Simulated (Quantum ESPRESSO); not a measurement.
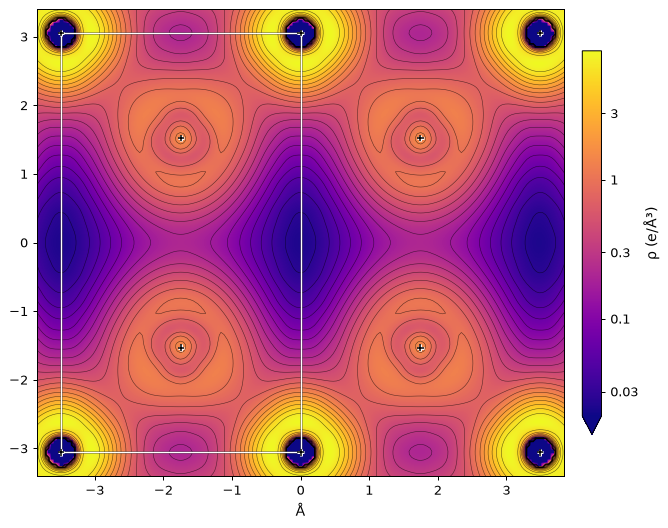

The valence pseudo-density on a plane through atoms (crosses mark nuclei in the plane).

Computed with Kohn-Sham DFT of a periodic cell, PBE, SSSP 1.3 efficiency PBE (Quantum ESPRESSO 7.5).

Candidates:
A. SiO2, a = 4.23 Å, b = 4.23 Å, c = 2.69 Å, α = 90.00°, β = 90.00°, γ = 90.00°. Space group P4₂/mnm; a structure from a database of computed crystals, not necessarily the ambient phase.
B. HfN, a = 4.91 Å, b = 4.91 Å, c = 4.91 Å, α = 90.00°, β = 90.00°, γ = 90.00°. Space group F-43m; a structure from a database of computed crystals, not necessarily the ambient phase.
C. PtS, a = 3.49 Å, b = 3.49 Å, c = 6.12 Å, α = 90.00°, β = 90.00°, γ = 90.00°. Space group P4₂/mmc; a structure from a database of computed crystals, not necessarily the ambient phase; computed pressure about 2 GPa in this cell.

Q: Which candidate gave the map?

A: Candidate C: PtS on the (100) plane of the conventional cell, which holds Pt and S. Pt–S (2.32 Å): the density is about 0.73 e/Å³ at the midpoint.

Run times: 3 timed runs behind this (PBE single point; inputs of 2 to 6 atoms) needed 11 to 32 s of wall time each, on 2 MPI ranks of AMD EPYC 9R45 (Zen 5) or Intel Xeon 6975P-C (Granite Rapids). The hosts were shared, so the times are rough.
